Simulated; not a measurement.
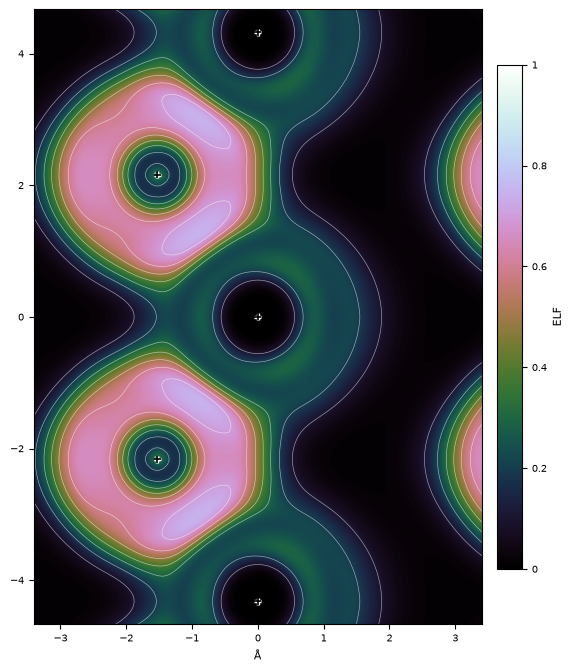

The electron localisation function on a plane through atoms (crosses mark nuclei in the plane).

All numbers below come from DFT PBE+D3(BJ), scalar-relativistic, plane waves, PAW.

Candidates:
A. InAs, a = 6.11 Å, b = 6.11 Å, c = 6.11 Å, α = 90.00°, β = 90.00°, γ = 90.00°. Space group F-43m.
B. In₈SiAs₈F₄ (slab), a = 8.64 Å, b = 8.64 Å, c = 24.22 Å, α = 90.00°, β = 90.00°, γ = 120.00°. 

Which candidate gave the map?

Candidate A: InAs on the (101) plane of the conventional cell, which holds In and As. In–As (2.65 Å): the ELF peaks at about 0.75 between the atoms.

Run times: of two timed runs behind this, the shorter took 4.5 s of wall time and the longer 10 min, on 4 to 8 threads of Intel Xeon 6975P-C (Granite Rapids). Shared hosts; development build.
